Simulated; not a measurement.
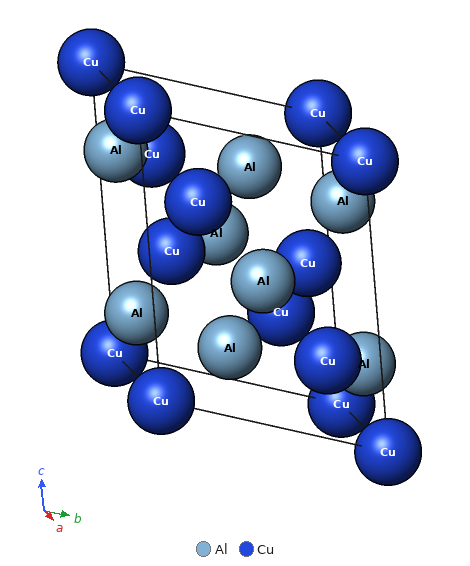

Figure: spheres-only view slightly off an axis. Thin lines show the unit cell, with boundary atoms drawn in all their periodic places.

AlCu, a = 4.104 Å, b = 6.382 Å, c = 6.399 Å, α = 102.04°, β = 108.62°, γ = 108.75°. It goes back to a structure listed in the Materials Project. Earlier steps of the study, as a rule a relaxation of our own, may have changed the cell and positions, so they can lie some per cent off the listed ones. The program was used for an electronic-structure calculation on it.

This one geometry was computed with an electronic-structure code (DFT, plane waves, PAW) at three levels of theory: r2SCAN, PBEsol and PBE.

Which level gives the highest pressure at this volume, and what does that say about its equilibrium volume?

Answer. Highest: PBE (0.0 GPa), which points to the largest equilibrium volume. Lowest, with the smallest volume: PBEsol (-4.2 GPa). Levels within 0.5 GPa of each other can't be told apart.

How does the band gap change with the level of theory?

Answer. All levels give a metal.

Collect the results in a table.

Answer.
| level | cutoff (eV) | k-mesh of the run's cell | gap (eV) | pressure (GPa) |
| --- | --- | --- | --- | --- |
| r2SCAN | 500 | 10×6×6 | metal | -3.6 |
| PBEsol | 420 | 10×6×6 | metal | -4.2 |
| PBE | 420 | 10×6×6 | metal | 0.0 |

Gaps are taken on the k-mesh, the band path or extra points of each run.

Wall-clock times with 10 atoms in the input: PBEsol single point, 6.3 min; PBE single point, 6.6 min; r2SCAN single point, 12 min. They ran on 2 threads of Arm Neoverse V1. Launch command: `dft run input.yaml --threads 2 --pin off --max-ram 5120MiB --backend cpu --events-out ev --progress --plain --runs-dir out`. Each time covers all that its run computed. The hosts were shared, so the times are rough. The program was a development build.
